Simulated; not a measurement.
```
Sn O
1.0
    -4.82719   -4.82719    0.00000
    -4.82719    4.82719    0.00000
     4.82719    0.00000   -6.47630
Sn O
7 16
Direct
  0.88125 0.38205 0.76552
  0.62385 0.12465 0.25073
  0.36645 0.86725 0.73593
  0.74968 0.75047 0.50237
  0.49804 0.49883 0.99908
  0.24713 0.24792 0.49727
  0.00058 0.00138 0.00418
  0.12387 0.93845 0.25072
  0.87766 0.68331 0.75815
  0.62392 0.42982 0.25073
  0.37023 0.17588 0.74330
  0.12384 0.31085 0.25073
  0.87748 0.07342 0.75815
  0.62379 0.81948 0.25072
  0.37005 0.56599 0.74330
  0.46274 0.75650 0.51463
  0.19883 0.49259 0.98682
  0.94054 0.25092 0.50334
  0.68792 0.99830 0.99811
  0.04888 0.75672 0.51463
  0.78498 0.49281 0.98682
  0.55979 0.25101 0.50335
  0.30717 0.99839 0.99811
```

Method: DFT PBE, scalar-relativistic, plane waves, PAW.

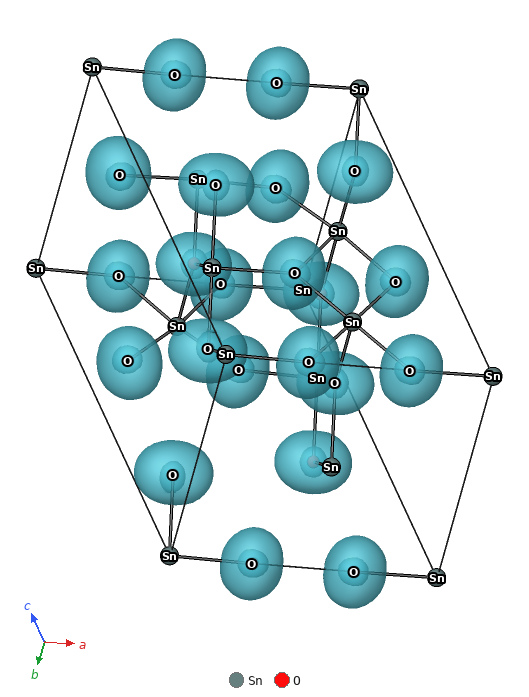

Sn7O16 (cell charge −2, with a compensating background) (cell with a defect). Isosurface of the electron localisation function at 0.7 (cyan), seen at an oblique angle. Core shells and regions of very low density are left out. Sticks mark near contacts.

**Describe the localisation domains.**

The surface consists of 16 regions wrapped around O (the valence shell of each), counted in one cell of 23 atoms. Any copies at cell faces, edges or corners count once.

Values along some short contacts:
Sn–O (2.00 Å): the ELF peaks at about 0.80 in the valence shell of O, 0.6 Å from its nucleus, and is about 0.25 at the midpoint (no shared electron pair shows on this line). Sn–O (2.08 Å): the ELF peaks at about 0.80 in the valence shell of O, 0.6 Å from its nucleus, and is about 0.25 at the midpoint: no localised pair shows between them.

Cost: the PBE relaxation behind this (23 atoms in its input) took 87 s of wall time on 4 threads of Arm Neoverse V2, with a peak memory of 1.2 GiB. Launch command: `dft run input.yaml --threads 4 --pin off --max-ram 10240MiB --backend cpu --events-out ev --progress --plain --runs-dir out`. The host was shared, and the program was a development build.
